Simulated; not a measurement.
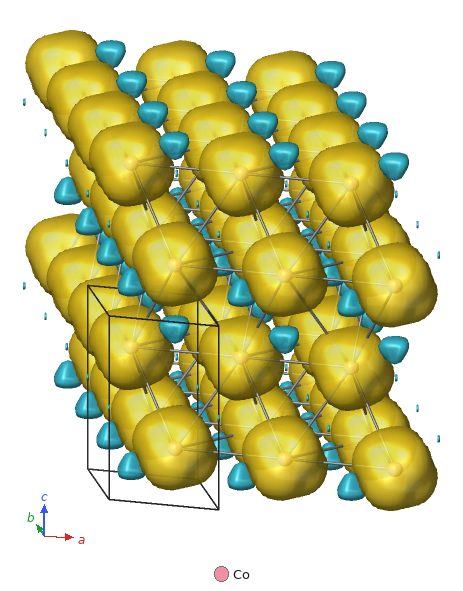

*Co. Isosurfaces of the spin density at +0.06 (yellow) and −0.06 e/Å³ (cyan), seen slightly off an axis. Sticks mark near contacts.*

Space group P-3m1; a cell that goes back to a database of computed crystals (as listed there, or changed since), not necessarily the ambient phase; not relaxed (largest force 0.4 eV/Å); computed pressure about 21 GPa in this cell; spin-polarised.

The calculation used an electronic-structure code, Kohn-Sham DFT of a periodic cell, HSE06, built-in PAW.

In a PAW calculation such maps are meaningful between the atoms, not at the nuclei.

```cif
data_structure
_symmetry_space_group_name_H-M 'P 1'
_symmetry_Int_Tables_number 1
_cell_length_a 2.4366
_cell_length_b 2.4366
_cell_length_c 3.9803
_cell_angle_alpha 90.000
_cell_angle_beta 90.000
_cell_angle_gamma 120.000
_cell_volume 20.47
loop_
_atom_site_label
_atom_site_type_symbol
_atom_site_fract_x
_atom_site_fract_y
_atom_site_fract_z
_atom_site_occupancy
Co1 Co 0.33333 0.66667 0.74014 1
Co2 Co 0.66667 0.33333 0.25986 1
```

### Which atoms carry the moments, and with what signs?

The largest spin moments sit on Co: +2.0 μB (×2) in one cell of 2 atoms: parallel main moments (a ferromagnetic arrangement) in this solution. The cell of the calculation (2 atoms) carries 3.6 μB of net spin moment.

Run time: a run of the HSE06 single point behind this (2 atoms in its input) needed 41 s on one NVIDIA H100 GPU, with 2 threads of AMD EPYC 7R13 (Zen 3). The host was shared with other jobs. The program was a development build.
